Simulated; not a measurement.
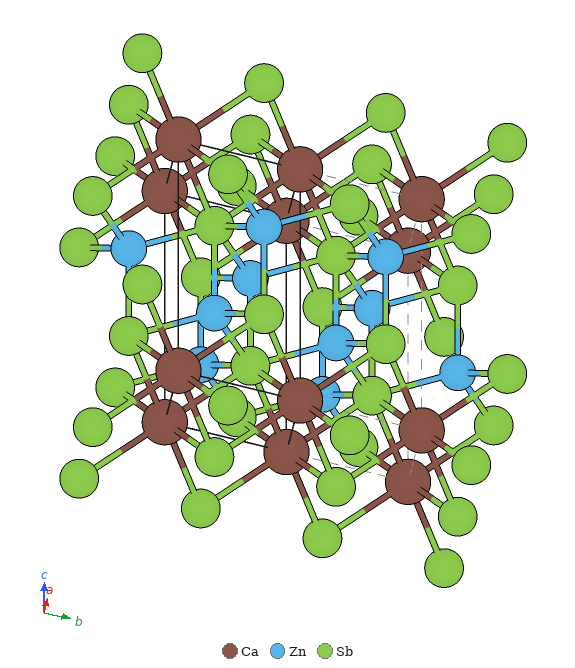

This ball-and-stick model is shown from a general direction. One conventional unit cell is drawn solid; the view covers 1×2×1 cells. Bonded neighbours in the next cells are drawn too.

- The formula is CaZn$_{2}$Sb$_{2}$.
- The lattice is primitive hexagonal and the space group P-3m1 (No. 164).
- The arrangement is known as CaAl₂Si₂ type.
- In the cell are 1 Ca, 2 Zn, 2 Sb, which makes 1 formula unit.
- Around each Ca lie six Sb in an octahedral arrangement. Each Zn atom is coordinated by four Sb in a tetrahedral arrangement. The neighbours of Sb are four Zn and three Ca.
- With all bonds counted the structure is a three-dimensional framework. Leaving out the bonds to Ca, what remains is ZnSb layers parallel to (001).

The structure was taken from a structure as deposited in the Crystallography Open Database. It is drawn as it came out of a relaxation with DFT LDA, scalar-relativistic, plane waves, PAW.

The LDA cell relaxation behind this (5 atoms in its input) took 48 s of wall time on 2 threads of Intel Xeon Platinum 8488C (Sapphire Rapids), with a peak memory of 0.71 GiB. The host was shared with other jobs. The program was a development build.
